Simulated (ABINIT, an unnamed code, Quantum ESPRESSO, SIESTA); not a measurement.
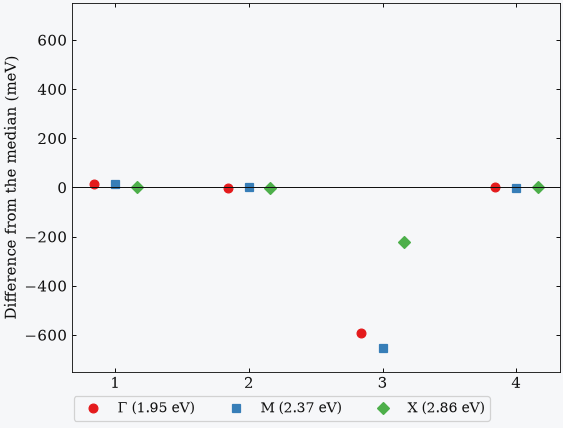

Direct gap at each named k point, for LaN, space group P4/nmm (No. 129), 4 atoms in the cell; a = 4.458 Å, c = 3.756 Å (tetragonal axes). Four programs ran PBE (no spin polarisation, no spin-orbit coupling) on the same cell and 6×6×7 k mesh. The plot shows each result less the median of the plane-wave and all-electron runs, which the legend gives. The smallest gap over all k points computed is less than these values: 1.69 eV in unnamed-code LAPW, from the valence top at a point off the named ones to the conduction bottom at Γ.

The programs are ABINIT, unnamed-code LAPW, Quantum ESPRESSO and SIESTA. Which number lies farthest out, and which program is it likely to be?

Number 3, off by −653 meV at M; it is SIESTA (local basis). The numbers: 1 unnamed-code LAPW; 2 ABINIT; 3 SIESTA; 4 Quantum ESPRESSO.

The plane-wave and all-electron programs (unnamed-code LAPW, Quantum ESPRESSO and ABINIT) agree within 19 meV at these points. SIESTA departs by up to −653 meV (at M).

```csv
program,kind,valence electrons,Γ (eV),M (eV),X (eV)
unnamed-code LAPW,all-electron,–,1.961,2.387,2.860
ABINIT,plane waves,32,1.942,2.374,2.859
SIESTA,local basis,32,1.356,1.721,2.639
Quantum ESPRESSO,plane waves,32,1.946,2.373,2.861
```

Settings. all-electron LAPW, Fermi-Dirac smearing of 0.05 eV (unnamed code). JTH PAW PBE v2.0, 707 eV cutoff, Fermi-Dirac smearing of 0.05 eV (ABINIT 10.8.3 (patched build)). PseudoDojo 0.4 standard (PBE files), Fermi-Dirac smearing of 0.05 eV (SIESTA 5.4.2). SSSP 1.3 efficiency PBE, 816 eV cutoff, Fermi-Dirac smearing of 0.05 eV (Quantum ESPRESSO 7.5).

Spin-orbit coupling is left out, which matters for La. Semilocal functionals put the empty 4f levels of La too low. LDA, GGA and most meta-GGA functionals understate gaps. The usual form of LaN is rocksalt. SIESTA: the basis of atomic orbitals isn't converged, which shifts gaps and empty levels.

Wall-clock times with 4 atoms in the input: PBE single point in the unnamed code, 12 s on 4 threads, on AMD EPYC 7R43 (Zen 3) or Arm Neoverse V1. The times give a sense of scale. The hosts were shared, so the times are rough. The unnamed code was a development build.
